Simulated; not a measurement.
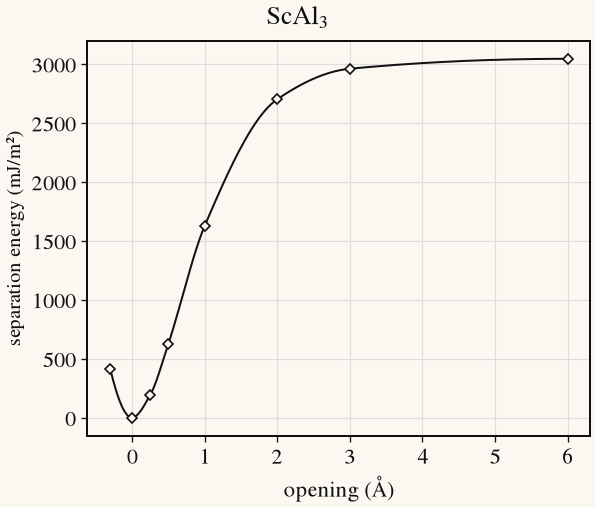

The figure shows the separation energy against opening for ScAl₃, space group Pm-3m (No. 221).

Starting cell:
```xyz
12
Lattice="0.0000 -4.0713 0.0000 0.0000 0.0000 -4.0713 12.2139 0.0000 0.0000" Properties=species:S:1:pos:R:3 pbc="T T T"
Sc    3.0533    0.0000    0.0000
Sc    7.1246    0.0000    0.0000
Sc   11.1959    0.0000    0.0000
Al    1.0176   -4.0713   -2.0356
Al    5.0889   -4.0713   -2.0356
Al    9.1602   -4.0713   -2.0356
Al    3.0533   -2.0356   -2.0356
Al    7.1246   -2.0356   -2.0356
Al   11.1959   -2.0356   -2.0356
Al    1.0176   -2.0356   -4.0713
Al    5.0889   -2.0356   -4.0713
Al    9.1602   -2.0356   -4.0713
```

Calculation: rigid opening of a crystal across a plane by lengthening cell vector c along the normal, one cut a cell, unrelaxed, by plane-wave density functional theory with PAW datasets, free energies less that of the undisturbed cell; scalar-relativistic. Level: PBEsol, no spin polarisation.

- wave cutoff: 420 eV
- k mesh: 12×12×4
- occupations: Gaussian
- smearing width: 0.15 eV
- k shift: (0, 0, 0) (mesh steps)
- start: relaxed
- height of the cut: 0 (fraction of cell vector c)

From this curve and the settings, what does the calculation give for the traction at the same points?

The traction goes from −30.33 GPa at opening −0.30 Å to 0.02 GPa at 6.00 Å, not monotonically, with a high of 19.77 GPa at 0.50 Å.

| opening (Å) | traction (GPa) |
| --- | --- |
| −0.30 | −30.33 |
| 0.00 | −0.04 |
| 0.25 | 13.84 |
| 0.50 | 19.77 |
| 1.00 | 18.11 |
| 2.00 | 4.83 |
| 3.00 | 1.26 |
| 6.00 | 0.02 |

Timing: 8 of the runs behind this (PBEsol single point; inputs of 12 atoms) took 34 to 58 s of wall time each (median 43 s), on 2 threads of Arm Neoverse V1. Launch command: `dft run input.yaml --threads 2 --pin off --max-ram 5120MiB --backend cpu --events-out ev --progress --plain --runs-dir out`. The hosts were shared, and the program was a development build.
